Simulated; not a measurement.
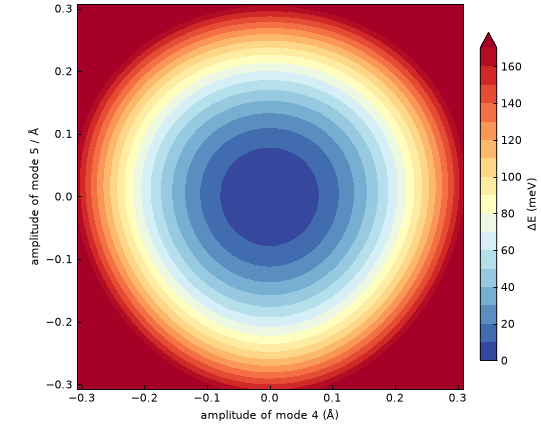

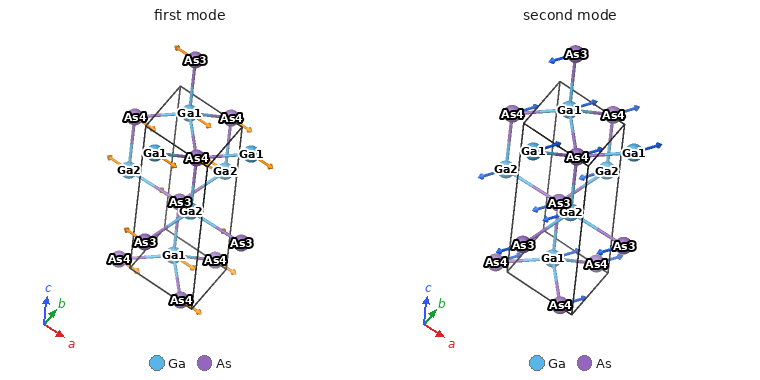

Energy landscape of GaAs (P6_3mc, No. 186; 4 atoms in the cell). The energy is mapped over two normal modes frozen in (zone-centre modes of the 4-atom cell of this scan). First axis: amplitude of mode 4 (56 cm⁻¹), largest displacement. Second axis: amplitude of mode 5 (56 cm⁻¹), largest displacement. Nothing is relaxed (the cell and all other modes fixed). The grid has 7 × 7 points; 28 points were computed and 21 follow by symmetry. Points are written as (first, second). Energies are in meV per cell, from the lowest grid point. Theory: DFT PBE, scalar-relativistic, plane waves, PAW. Settings: cutoff 420 eV, k-mesh 9×9×6 in the order of the run's cell vectors, gaussian smearing 0.03 eV, no spin polarisation.

The picture shows filled contours, one colour for all values above the top of the scale. Between grid points the surface is interpolated. The second picture is the structure at the lowest point

**Summarise what can be read from the map.**

The lowest grid point is at (0.000 Å, 0.000 Å). It is the only kind of minimum in the scanned range. The highest grid point, (−0.308 Å, −0.308 Å), lies 363 meV above the lowest.

Time for the 28 points that were run: 9.3 min on 1 thread of Intel(R) Xeon(R) 6975P-C (Granite Rapids) (shared host).

PAW datasets: the set soft_1.
